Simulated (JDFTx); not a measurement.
## Run report: BaBrF, geometry relaxation (part 1 of 2)

The run: geometry relaxation of BaBrF (P4/nmm, 6 atoms in the cell). Method and program: Kohn-Sham DFT of a periodic cell, PBEsol, PseudoDojo-SR-PBEsol-0.4.1-standard, no spin polarisation (JDFTx 1.7.0 (patched build)).

The structure derives from an entry of the Crystallography Open Database.

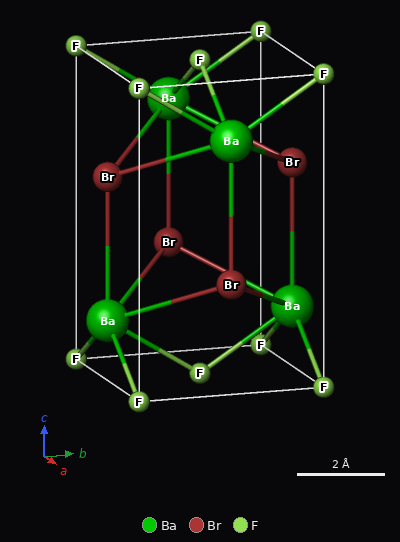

Fig. 1: The starting structure (ball-and-stick view of the cell of the calculation, seen slightly off an axis). An atom can appear more than once, as a periodic image.

## Key numbers

| quantity | value |
| --- | --- |
| outcome | converged |
| space group (tolerance 0.01 Å) | P4/nmm (129) |
| electrons treated | 48 |
| free energy | −3456.5046 eV |
| gap on the k-point mesh | 4.69 eV |
| pressure | 0.00 GPa |
| final volume | 147.82 Å³ |
| largest force (length of the vector) at the end | 0.001 eV/Å |
| final cell | a = 4.469 Å, b = 4.469 Å, c = 7.401 Å, α = 90.00°, β = 90.00°, γ = 90.00° |
| hardware | 2 threads of Arm Neoverse V1, 24 GiB of memory available, shared host |

## Notes

Points of doubt noted for this run: coarse mesh.

## The input
```
include BaBrF.lattice
coords-type Lattice
include BaBrF.ionpos

ion-species pseudo/Ba.upf
ion-species pseudo/Br.upf
ion-species pseudo/F.upf
elec-cutoff 42 336
elec-ex-corr gga-PBEsol
kpoint-folding 3 3 2
elec-smearing Fermi 0.0018374661
elec-n-bands 32
electronic-SCF nIterations 100 energyDiffThreshold 1e-09
electronic-minimize nIterations 30 energyDiffThreshold 1e-7
forces-output-coords Cartesian
lattice-minimize nIterations 40 energyDiffThreshold 1e-6

dump-name run.$VAR
dump End Ecomponents EigStats BandEigs Kpoints Forces Stress ElecDensity Dtot KEdensity
```

## File BaBrF.lattice
```
lattice \
    8.5188853698     0.0000000000     0.0000000000 \
    0.0000000000     8.5188853698     0.0000000000 \
    0.0000000000     0.0000000000    14.0614520933
```

## File BaBrF.ionpos
```
ion Ba     0.0000000000     0.5000000000     0.8089000000 1
ion Ba     0.5000000000     0.0000000000     0.1911000000 1
ion Br     0.0000000000     0.5000000000     0.3503000000 1
ion Br     0.5000000000     0.0000000000     0.6497000000 1
ion F      0.5000000000     0.5000000000     0.0000000000 1
ion F      0.0000000000     0.0000000000     0.0000000000 1
```

Launched with:
```bash
jdftx -c 2 -i BaBrF.in -o BaBrF.out
```

## Log
```
*************** JDFTx 1.7.0 (patched build) ***************

Input parsed successfully to the following command list (including defaults):
[... the input with its defaults ...]

---------- Setting up symmetries ----------

Found 16 point-group symmetries of the bravais lattice
Found 16 space-group symmetries with basis
Applied RMS atom displacement 0 bohrs to make symmetries exact.

---------- Initializing the Grid ----------
R =
[      8.51889            0            0  ]
[            0      8.51889            0  ]
[            0            0      14.0615  ]
unit cell volume = 1020.46
G =
[    0.73756          0          0  ]
[          0    0.73756          0  ]
[          0          0   0.446838  ]
Minimum fftbox size, Smin = [  72  72  120  ]
Chosen fftbox size, S = [  72  72  120  ]

---------- Initializing tighter grid for wavefunction operations ----------
R =
[      8.51889            0            0  ]
[            0      8.51889            0  ]
[            0            0      14.0615  ]
unit cell volume = 1020.46
G =
[    0.73756          0          0  ]
[          0    0.73756          0  ]
[          0          0   0.446838  ]
Minimum fftbox size, Smin = [  52  52  84  ]
Chosen fftbox size, S = [  54  54  84  ]

---------- Exchange Correlation functional ----------
Initalized PBEsol GGA exchange.
Initalized PBEsol GGA correlation.

---------- Setting up pseudopotentials ----------
Width of ionic core gaussian charges (only for fluid interactions / plotting) set to 0

Reading pseudopotential file 'pseudo/Ba.upf':
  'Ba' pseudopotential, 'PBESOL' functional
  Generated using ONCVPSP code by D. R. Hamann
  10 valence electrons, 3 orbitals, 6 projectors, 1001 radial grid points, with lMax = 2
    5S    l: 0   occupation:  2.0   eigenvalue: -1.238581
    5P    l: 1   occupation:  6.0   eigenvalue: -0.688736
    6S    l: 0   occupation:  2.0   eigenvalue: -0.119319
  Core radius for overlap checks: 2.08 bohrs.

Reading pseudopotential file 'pseudo/Br.upf':
  'Br' pseudopotential, 'PBESOL' functional
  Generated using ONCVPSP code by D. R. Hamann
  7 valence electrons, 2 orbitals, 6 projectors, 1001 radial grid points, with lMax = 2
    4S    l: 0   occupation:  2.0   eigenvalue: -0.739906
    4P    l: 1   occupation:  5.0   eigenvalue: -0.288675
  Core radius for overlap checks: 1.88 bohrs.

Reading pseudopotential file 'pseudo/F.upf':
  'F' pseudopotential, 'PBESOL' functional
  Generated using ONCVPSP code by D. R. Hamann
  7 valence electrons, 2 orbitals, 5 projectors, 832 radial grid points, with lMax = 2
    2S    l: 0   occupation:  2.0   eigenvalue: -1.092210
    2P    l: 1   occupation:  5.0   eigenvalue: -0.406148
  Core radius for overlap checks: 1.56 bohrs.

Initialized 3 species with 6 total atoms.

Folded 1 k-points by 3x3x2 to 18 k-points.

---------- Setting up k-points, bands, fillings ----------
Reduced to 6 k-points under symmetry.
Computing the number of bands and number of electrons
Calculating initial fillings.
nElectrons:  48.000000   nBands: 32   nStates: 6

----- Setting up reduced wavefunction bases (one per k-point) -----
average nbasis = 13266.611 , ideal nbasis = 13266.723

---------- Setting up ewald sum ----------
Optimum gaussian width for ewald sums = 2.979546 bohr.
Real space sum over 1089 unit cells with max indices [  5  5  4  ]
Reciprocal space sum over 3211 terms with max indices [  6  6  9  ]

---------- Allocating electronic variables ----------
Initializing wave functions:  linear combination of atomic orbitals
Note: number of bands (32) exceeds available atomic orbitals (26)
Ba pseudo-atom occupations:   s ( 2 2 )  p ( 6 )
Br pseudo-atom occupations:   s ( 2 )  p ( 5 )
F pseudo-atom occupations:   s ( 2 )  p ( 5 )
	FillingsUpdate:  mu: +0.399949418  nElectrons: 48.000000
LCAOMinimize: Iter:   0  F: -126.6165375172761998  |grad|_K:  6.074e-03  alpha:  1.000e+00
	FillingsUpdate:  mu: +0.365468082  nElectrons: 48.000000
LCAOMinimize: Iter:   1  F: -126.7027865307834134  |grad|_K:  3.115e-03  alpha:  4.216e-01  linmin: -2.832e-01  cgtest:  7.545e-01
LCAOMinimize: Encountered beta<0, resetting CG.
[... 10 lines of inner loops ...]
LCAOMinimize: Iter:   5  F: -126.7228875314677055  |grad|_K:  7.809e-06  alpha:  8.046e-01  linmin:  3.026e-04  cgtest:  4.122e-01
	FillingsUpdate:  mu: +0.300000000  nElectrons: 48.000000
LCAOMinimize: Iter:   6  F: -126.7228876244537901  |grad|_K:  8.003e-07  alpha:  4.962e-01  linmin: -2.319e-04  cgtest: -1.714e-03
LCAOMinimize: Converged (|Delta F|<1.000000e-06 for 2 iters).

--------- Lattice Minimization ---------

-------- Electronic minimization -----------
Will mix electronic density at each iteration.
	FillingsUpdate:  mu: +0.300000000  nElectrons: 48.000000
	FillingsUpdate:  mu: +0.300000000  nElectrons: 48.000000
SCF: Cycle:  0   F: -126.681777067153917   dF: +4.111e-02   |Residual|: 5.779e-01   |deigs|: 1.303e-01
	FillingsUpdate:  mu: +0.300000000  nElectrons: 48.000000
SCF: Cycle:  1   F: -127.006377940073804   dF: -3.246e-01   |Residual|: 1.032e-01   |deigs|: 6.646e-02
	FillingsUpdate:  mu: +0.300000000  nElectrons: 48.000000
SCF: Cycle:  2   F: -127.020120520030488   dF: -1.374e-02   |Residual|: 4.375e-02   |deigs|: 1.050e-02
	FillingsUpdate:  mu: +0.300000000  nElectrons: 48.000000
SCF: Cycle:  3   F: -127.023389831967762   dF: -3.269e-03   |Residual|: 1.965e-02   |deigs|: 7.305e-03
	FillingsUpdate:  mu: +0.300000000  nElectrons: 48.000000
SCF: Cycle:  4   F: -127.023453215627043   dF: -6.338e-05   |Residual|: 1.871e-02   |deigs|: 3.517e-03
	FillingsUpdate:  mu: +0.300000000  nElectrons: 48.000000
SCF: Cycle:  5   F: -127.023795832559514   dF: -3.426e-04   |Residual|: 2.620e-03   |deigs|: 2.294e-03
	FillingsUpdate:  mu: +0.300000000  nElectrons: 48.000000
SCF: Cycle:  6   F: -127.023801024483788   dF: -5.192e-06   |Residual|: 5.029e-03   |deigs|: 9.426e-04
	FillingsUpdate:  mu: +0.300000000  nElectrons: 48.000000
SCF: Cycle:  7   F: -127.023817401623489   dF: -1.638e-05   |Residual|: 4.597e-04   |deigs|: 4.153e-04
	FillingsUpdate:  mu: +0.300000000  nElectrons: 48.000000
SCF: Cycle:  8   F: -127.023817880232556   dF: -4.786e-07   |Residual|: 4.574e-04   |deigs|: 7.163e-05
	FillingsUpdate:  mu: +0.300000000  nElectrons: 48.000000
SCF: Cycle:  9   F: -127.023818012358419   dF: -1.321e-07   |Residual|: 5.303e-04   |deigs|: 8.729e-05
	FillingsUpdate:  mu: +0.300000000  nElectrons: 48.000000
SCF: Cycle: 10   F: -127.023818176477405   dF: -1.641e-07   |Residual|: 2.983e-04   |deigs|: 5.525e-05
	FillingsUpdate:  mu: +0.300000000  nElectrons: 48.000000
SCF: Cycle: 11   F: -127.023818241212894   dF: -6.474e-08   |Residual|: 7.129e-05   |deigs|: 5.236e-05
	FillingsUpdate:  mu: +0.300000000  nElectrons: 48.000000
SCF: Cycle: 12   F: -127.023818247810567   dF: -6.598e-09   |Residual|: 2.314e-05   |deigs|: 3.307e-05
	FillingsUpdate:  mu: +0.300000000  nElectrons: 48.000000
SCF: Cycle: 13   F: -127.023818249108075   dF: -1.298e-09   |Residual|: 8.673e-06   |deigs|: 2.479e-05
	FillingsUpdate:  mu: +0.300000000  nElectrons: 48.000000
SCF: Cycle: 14   F: -127.023818249461868   dF: -3.538e-10   |Residual|: 9.931e-06   |deigs|: 2.288e-05
	FillingsUpdate:  mu: +0.300000000  nElectrons: 48.000000
SCF: Cycle: 15   F: -127.023818249624043   dF: -1.622e-10   |Residual|: 5.322e-06   |deigs|: 2.002e-05
SCF: Converged (|Delta E|<1.000000e-09 for 2 iters).

Setting wave functions to eigenvectors of Hamiltonian
# Lattice vectors:
R =
[      8.51889            0            0  ]
[            0      8.51889            0  ]
[            0            0      14.0615  ]
unit cell volume = 1020.46

# Strain tensor in Cartesian coordinates:
[            0            0            0  ]
[            0            0            0  ]
[            0            0            0  ]

# Stress tensor in Cartesian coordinates [Eh/a0^3]:
[  3.44566e-05            0            0  ]
[            0  3.44566e-05            0  ]
[            0            0  2.80048e-05  ]

# Ionic positions in lattice coordinates:
ion Ba   0.000000000000000   0.500000000000000   0.808900000000000 1
ion Ba   0.500000000000000   0.000000000000000   0.191100000000000 1
ion Br   0.000000000000000   0.500000000000000   0.350300000000000 1
ion Br   0.500000000000000   0.000000000000000   0.649700000000000 1
ion F   0.500000000000000   0.500000000000000   0.000000000000000 1
ion F   0.000000000000000   0.000000000000000   0.000000000000000 1

# Forces in Cartesian coordinates:
force Ba  -0.000000000000000   0.000000000000000   0.000547406222266 1
force Ba  -0.000000000000000  -0.000000000000000  -0.000547406222266 1
force Br  -0.000000000000000  -0.000000000000000   0.000141726618560 1
force Br   0.000000000000000  -0.000000000000000  -0.000141726618560 1
force F  -0.000000000000000   0.000000000000000  -0.000000000000000 1
force F  -0.000000000000000   0.000000000000000  -0.000000000000000 1

# Energy components:
   Eewald =      -93.2748326370779637
       EH =       33.5658365251793782
     Eloc =     -103.2587878533980614
      Enl =        6.1646813736788681
      Exc =      -34.5431832445905371
 Exc_core =       10.2294403298139720
       KE =       54.0930272567703128
-------------------------------------
     Etot =     -127.0238182496240427
       TS =        0.0000000000000039
-------------------------------------
        F =     -127.0238182496240427

LatticeMinimize: Iter:   0  F: -127.023818249624043  |grad|_K:  5.753e-03

#--- Lowdin population analysis ---
# oxidation-state Ba +1.683 +1.683
# oxidation-state Br -0.673 -0.673
# oxidation-state F -0.779 -0.779

-------- Electronic minimization -----------
Will mix electronic density at each iteration.
	FillingsUpdate:  mu: +0.300000000  nElectrons: 48.000000
	FillingsUpdate:  mu: +0.300000000  nElectrons: 48.000000
SCF: Cycle:  0   F: -127.023850033666008   dF: -4.324e-07   |Residual|: 6.399e-04   |deigs|: 1.857e-05
	FillingsUpdate:  mu: +0.300000000  nElectrons: 48.000000
SCF: Cycle:  1   F: -127.023850448524016   dF: -4.149e-07   |Residual|: 1.263e-04   |deigs|: 7.931e-05
	FillingsUpdate:  mu: +0.300000000  nElectrons: 48.000000
SCF: Cycle:  2   F: -127.023850499122986   dF: -5.060e-08   |Residual|: 8.183e-05   |deigs|: 2.463e-05
	FillingsUpdate:  mu: +0.300000000  nElectrons: 48.000000
SCF: Cycle:  3   F: -127.023850503839213   dF: -4.716e-09   |Residual|: 4.298e-05   |deigs|: 2.233e-05
	FillingsUpdate:  mu: +0.300000000  nElectrons: 48.000000
SCF: Cycle:  4   F: -127.023850508117164   dF: -4.278e-09   |Residual|: 1.158e-05   |deigs|: 1.751e-05
	FillingsUpdate:  mu: +0.300000000  nElectrons: 48.000000
SCF: Cycle:  5   F: -127.023850508562987   dF: -4.458e-10   |Residual|: 2.056e-05   |deigs|: 1.433e-05
	FillingsUpdate:  mu: +0.300000000  nElectrons: 48.000000
SCF: Cycle:  6   F: -127.023850508879050   dF: -3.161e-10   |Residual|: 2.871e-06   |deigs|: 1.483e-05
SCF: Converged (|Delta E|<1.000000e-09 for 2 iters).

Setting wave functions to eigenvectors of Hamiltonian
LatticeMinimize: 	Wolfe criterion not satisfied: alpha: 1  (E-E0)/|gdotd0|: -0.974836  gdotd/gdotd0: 0.951233 (taking cubic step)

-------- Electronic minimization -----------
Will mix electronic density at each iteration.
	FillingsUpdate:  mu: +0.300000000  nElectrons: 48.000000
	FillingsUpdate:  mu: +0.300000000  nElectrons: 48.000000
SCF: Cycle:  0   F: -127.023908241907151   dF: -1.711e-06   |Residual|: 1.315e-03   |deigs|: 1.670e-05
	FillingsUpdate:  mu: +0.300000000  nElectrons: 48.000000
SCF: Cycle:  1   F: -127.023909954324523   dF: -1.712e-06   |Residual|: 2.370e-04   |deigs|: 1.593e-04
	FillingsUpdate:  mu: +0.300000000  nElectrons: 48.000000
SCF: Cycle:  2   F: -127.023910147440617   dF: -1.931e-07   |Residual|: 1.413e-04   |deigs|: 3.211e-05
	FillingsUpdate:  mu: +0.300000000  nElectrons: 48.000000
SCF: Cycle:  3   F: -127.023910171098720   dF: -2.366e-08   |Residual|: 4.908e-05   |deigs|: 2.105e-05
	FillingsUpdate:  mu: +0.300000000  nElectrons: 48.000000
SCF: Cycle:  4   F: -127.023910181723295   dF: -1.062e-08   |Residual|: 2.061e-05   |deigs|: 1.470e-05
	FillingsUpdate:  mu: +0.300000000  nElectrons: 48.000000
SCF: Cycle:  5   F: -127.023910183159984   dF: -1.437e-09   |Residual|: 3.350e-05   |deigs|: 1.391e-05
	FillingsUpdate:  mu: +0.300000000  nElectrons: 48.000000
SCF: Cycle:  6   F: -127.023910183642087   dF: -4.821e-10   |Residual|: 2.288e-05   |deigs|: 1.222e-05
	FillingsUpdate:  mu: +0.300000000  nElectrons: 48.000000
SCF: Cycle:  7   F: -127.023910184055296   dF: -4.132e-10   |Residual|: 4.095e-06   |deigs|: 9.478e-06
SCF: Converged (|Delta E|<1.000000e-09 for 2 iters).

Setting wave functions to eigenvectors of Hamiltonian
# Lattice vectors:
R =
[      8.51002            0            0  ]
[            0      8.51002            0  ]
[            0            0      14.0496  ]
unit cell volume = 1017.48

# Strain tensor in Cartesian coordinates:
[  -0.00104046            0            0  ]
[            0  -0.00104046            0  ]
[            0            0 -0.000845675  ]

# Stress tensor in Cartesian coordinates [Eh/a0^3]:
[  2.97815e-05            0            0  ]
[            0  2.97815e-05            0  ]
[            0            0  2.40329e-05  ]

# Ionic positions in lattice coordinates:
ion Ba   0.000000000000000   0.500000000000000   0.809016810655072 1
ion Ba   0.500000000000000   0.000000000000000   0.190983189344928 1
ion Br   0.000000000000000   0.500000000000000   0.350330242950266 1
ion Br   0.500000000000000   0.000000000000000   0.649669757049735 1
ion F   0.500000000000000   0.500000000000000   0.000000000000000 1
ion F   0.000000000000000   0.000000000000000   0.000000000000000 1

# Forces in Cartesian coordinates:
force Ba  -0.000000000000000   0.000000000000000   0.000238812143390 1
force Ba  -0.000000000000000   0.000000000000000  -0.000238812143390 1
force Br   0.000000000000000   0.000000000000000   0.000160560562443 1
force Br   0.000000000000000   0.000000000000000  -0.000160560562443 1
force F   0.000000000000000   0.000000000000000   0.000000000000000 1
force F   0.000000000000000   0.000000000000000   0.000000000000000 1

# Energy components:
   Eewald =      -93.3497888242167591
       EH =       33.5427785492654209
     Eloc =     -103.1665353549973787
      Enl =        6.1648679478681601
      Exc =      -34.5465828219830655
 Exc_core =       10.2294403299592407
       KE =       54.1019099900490872
-------------------------------------
     Etot =     -127.0239101840552962
       TS =        0.0000000000000022
-------------------------------------
        F =     -127.0239101840552962

LatticeMinimize: Iter:   1  F: -127.023910184055296  |grad|_K:  4.918e-03  alpha:  3.000e+00  linmin: -5.839e-01

#--- Lowdin population analysis ---
# oxidation-state Ba +1.683 +1.683
# oxidation-state Br -0.673 -0.673
# oxidation-state F -0.779 -0.779

-------- Electronic minimization -----------
Will mix electronic density at each iteration.
	FillingsUpdate:  mu: +0.300000000  nElectrons: 48.000000
	FillingsUpdate:  mu: +0.300000000  nElectrons: 48.000000
SCF: Cycle:  0   F: -127.024061090460535   dF: -9.466e-05   |Residual|: 1.025e-02   |deigs|: 1.539e-04
	FillingsUpdate:  mu: +0.300000000  nElectrons: 48.000000
SCF: Cycle:  1   F: -127.024153617191246   dF: -9.253e-05   |Residual|: 1.280e-03   |deigs|: 1.202e-03
	FillingsUpdate:  mu: +0.300000000  nElectrons: 48.000000
SCF: Cycle:  2   F: -127.024157136564725   dF: -3.519e-06   |Residual|: 5.855e-04   |deigs|: 1.077e-04
	FillingsUpdate:  mu: +0.300000000  nElectrons: 48.000000
SCF: Cycle:  3   F: -127.024157849745137   dF: -7.132e-07   |Residual|: 1.701e-04   |deigs|: 6.688e-05
	FillingsUpdate:  mu: +0.300000000  nElectrons: 48.000000
SCF: Cycle:  4   F: -127.024157950979941   dF: -1.012e-07   |Residual|: 5.333e-05   |deigs|: 3.204e-05
	FillingsUpdate:  mu: +0.300000000  nElectrons: 48.000000
SCF: Cycle:  5   F: -127.024157967511002   dF: -1.653e-08   |Residual|: 3.398e-05   |deigs|: 7.386e-06
	FillingsUpdate:  mu: +0.300000000  nElectrons: 48.000000
SCF: Cycle:  6   F: -127.024157973963980   dF: -6.453e-09   |Residual|: 1.316e-05   |deigs|: 9.700e-06
	FillingsUpdate:  mu: +0.300000000  nElectrons: 48.000000
SCF: Cycle:  7   F: -127.024157975085686   dF: -1.122e-09   |Residual|: 7.030e-06   |deigs|: 8.002e-06
	FillingsUpdate:  mu: +0.300000000  nElectrons: 48.000000
SCF: Cycle:  8   F: -127.024157975343613   dF: -2.579e-10   |Residual|: 4.793e-06   |deigs|: 7.740e-06
	FillingsUpdate:  mu: +0.300000000  nElectrons: 48.000000
SCF: Cycle:  9   F: -127.024157975426775   dF: -8.316e-11   |Residual|: 1.538e-06   |deigs|: 7.504e-06
SCF: Converged (|Delta E|<1.000000e-09 for 2 iters).

Setting wave functions to eigenvectors of Hamiltonian
# Lattice vectors:
R =
[      8.46648            0            0  ]
[            0      8.46648            0  ]
[            0            0      13.9916  ]
unit cell volume = 1002.94

# Strain tensor in Cartesian coordinates:
[  -0.00615208            0            0  ]
[            0  -0.00615208            0  ]
[            0            0  -0.00496674  ]

# Stress tensor in Cartesian coordinates [Eh/a0^3]:
[  6.50291e-06            0            0  ]
[            0  6.50291e-06            0  ]
[            0            0  4.20058e-06  ]

# Ionic positions in lattice coordinates:
ion Ba   0.000000000000000   0.500000000000000   0.809262981466571 1
ion Ba   0.500000000000000   0.000000000000000   0.190737018533429 1
ion Br   0.000000000000000   0.500000000000000   0.350533231188636 1
ion Br   0.500000000000000   0.000000000000000   0.649466768811364 1
ion F   0.500000000000000   0.500000000000000   0.000000000000000 1
ion F   0.000000000000000   0.000000000000000   0.000000000000000 1

# Forces in Cartesian coordinates:
force Ba  -0.000000000000000   0.000000000000000  -0.000998175031948 1
force Ba  -0.000000000000000   0.000000000000000   0.000998175031948 1
force Br   0.000000000000000   0.000000000000000   0.000277369633869 1
force Br   0.000000000000000  -0.000000000000000  -0.000277369633869 1
force F   0.000000000000000  -0.000000000000000   0.000000000000000 1
force F  -0.000000000000000  -0.000000000000000  -0.000000000000000 1

# Energy components:
   Eewald =      -93.7653565239850053
       EH =       33.3878160369930157
     Eloc =     -102.6238908765797220
      Enl =        6.1661447590683949
      Exc =      -34.5631627327649440
 Exc_core =       10.2294405298485405
       KE =       54.1448508319929402
```
